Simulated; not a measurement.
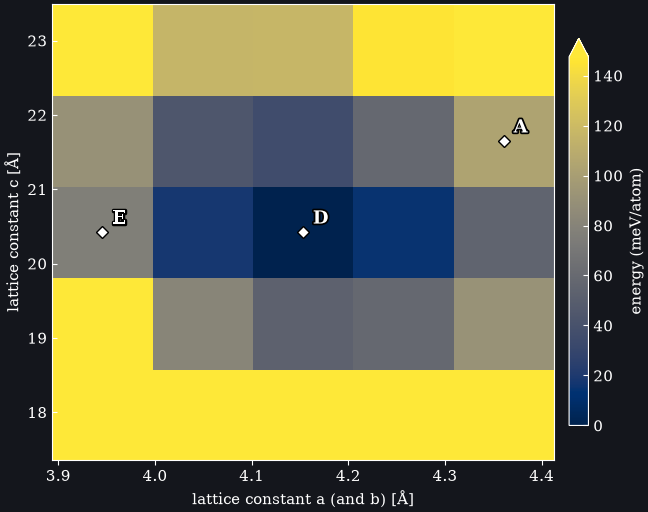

InGaAs2 (R3m, No. 160; 4 atoms in the cell). The energy is mapped over the lattice constants a and c of the conventional cell. Coordinates scanned: (1) lattice constant a (and b); (2) lattice constant c. Nothing is relaxed (fractional coordinates fixed). The grid has 5 × 5 points. Energies are in meV/atom, from the lowest grid point. 9 points of the grid have a gap on the k-mesh. These are results of an electronic-structure code, DFT PBEsol, scalar-relativistic, plane waves, PAW, not measurements. Settings: cutoff 420 eV, k-mesh 12×12×12, gaussian smearing 0.15 eV, no spin polarisation.

In the figure: one coloured cell a grid point, one colour for all values above the top of the scale, lettered points.

**Is D the lowest point of the computed grid?**

Yes. D, at lattice constant a (and b) = 4.153 Å, lattice constant c = 20.43 Å, has the lowest energy of the grid.

**Rank the lettered points by energy, lowest first.**

D (0 meV/atom), E (76 meV/atom), A (104 meV/atom).

PAW datasets: the set soft_1.

Run time: the run behind this (4 atoms in its input) took 29 min on 2 threads of Arm Neoverse N1. Command: `dft run input.yaml --threads 2 --pin off --max-ram 4096MiB --backend cpu --events-out ev --progress --plain --runs-dir out`. The host was shared, and the program was a development build.
